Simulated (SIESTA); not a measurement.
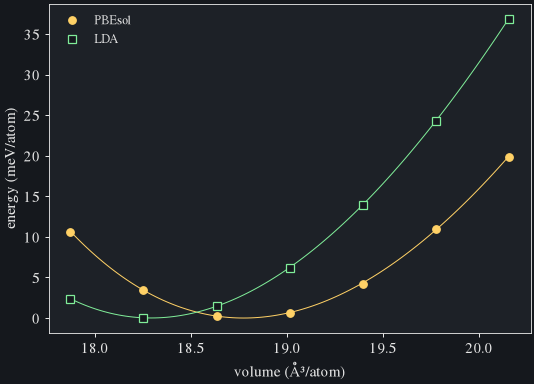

Calculation (SIESTA 5.4.2): DFT in numerical atomic orbitals with pseudopotentials, no spin polarisation; energies at scaled volumes of the given cell, shape and fractions fixed, counted from the fit's minimum, third-order Birch-Murnaghan fit. All runs: no spin polarisation.

```json
{"setting": "k mesh", "value": "11×11×11"}
{"setting": "occupations", "value": "Fermi–Dirac"}
{"setting": "smearing width", "value": "0.05 eV"}
{"setting": "potentials", "value": "PseudoDojo 0.4 standard, converted to PSML, two zetas on semicore shells"}
```

Energy against volume, with one curve for each functional, for Ge (space group Imma).

The fitted equilibrium volumes, smallest first, are LDA 18.293, PBEsol 18.775 Å³/atom. The fitted bulk moduli, smallest first, are PBEsol 72.0, LDA 75.5 GPa.

Limits of the calculation: mulliken charges mean little with such far-reaching orbitals; the atomic fractions, and in a volume scan the shape, are frozen while scaling, which makes layered, chain and framework solids too stiff.

Wall-clock times with 2 atoms in the input: LDA single point (7 runs), 3.3 to 4 min each; PBEsol single point (7 runs), 3.4 to 4.2 min each; LDA equation of state, 26 min; PBEsol equation of state, 26 min. They ran on one thread of AMD EPYC 7R43 (Zen 3). This isn't a like-for-like benchmark. The hosts were shared, so the times are rough.
